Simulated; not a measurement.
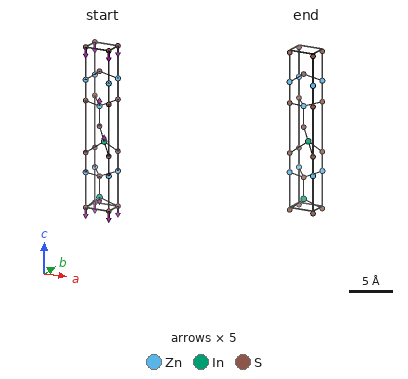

The structure of crystalline Zn₃In₂S₆ (built on the database type) (coarse preliminary run) before (left) and after (right) a relaxation, at one scale. The purple arrows give the displacements (the part carried along by the change of the cell is left out), 5 times their true length.

Style: ball-and-stick. Shown: the cell of the calculation, slightly off an axis.

Case: structure reported for this formula (P3m1, No. 156).

All numbers below come from DFT PBE, scalar-relativistic, plane waves, PAW. Settings: plane-wave cutoff 420 eV; k-point mesh 6 × 6 × 1; occupations gaussian; smearing width 0.1 eV; no spin polarisation; cell and atoms relaxed; force threshold 0.04 eV/Å; at most 70 steps.

### Describe what moved and what it gained.

An S atom moves most relative to the cell: 0.28 Å along −c. Largest moves by element: S 0.28 Å, Zn 0.21 Å, In 0.19 Å. The drawn cell changes as follows: a = b 3.870 → 3.911 Å (+1.1 %), c 18.900 → 18.528 Å (−2.0 %); the volume changes by +0.1 %. Among the contacts that change: S–Zn 2.368 → 2.474 Å, S–Zn 2.343 → 2.414 Å, In–S 2.480 → 2.540 Å, In–S 2.638 → 2.698 Å. Bond angles that change, for instance: S–Zn–S 111.5° → 105.3°, Zn–S–Zn 111.5° → 105.3°, S–Zn–S 107.4° → 113.3°. The space group stays P3m1 (No. 156). After 5 accepted moves (7 points after the start) the energy has fallen by 0.320 eV per cell of the calculation. Largest force component: 1 eV/Å at the start, 0.027 eV/Å at the end. The pressure goes from 1.17 to 0.01 GPa. The line search rejected the trial step at point 5 of the run, counted from 0. At 1 point the geometry stayed and the basis and grid were re-selected for the new cell (energy shift of 0.1 meV per cell of the calculation at most each time).

Limits of the set-up: layers or molecules are held without a dispersion correction, so any spacing between them is unreliable.

The PBE cell relaxation behind this (11 atoms in its input) took 92 s of wall time on one thread of Arm Neoverse V2, with a peak memory of 0.48 GiB. Launch command: `dft run input.yaml --threads 1 --pin off --max-ram 2560MiB --backend cpu --events-out ev --progress --plain --runs-dir out`. The host was shared with other jobs. The program was a development build.
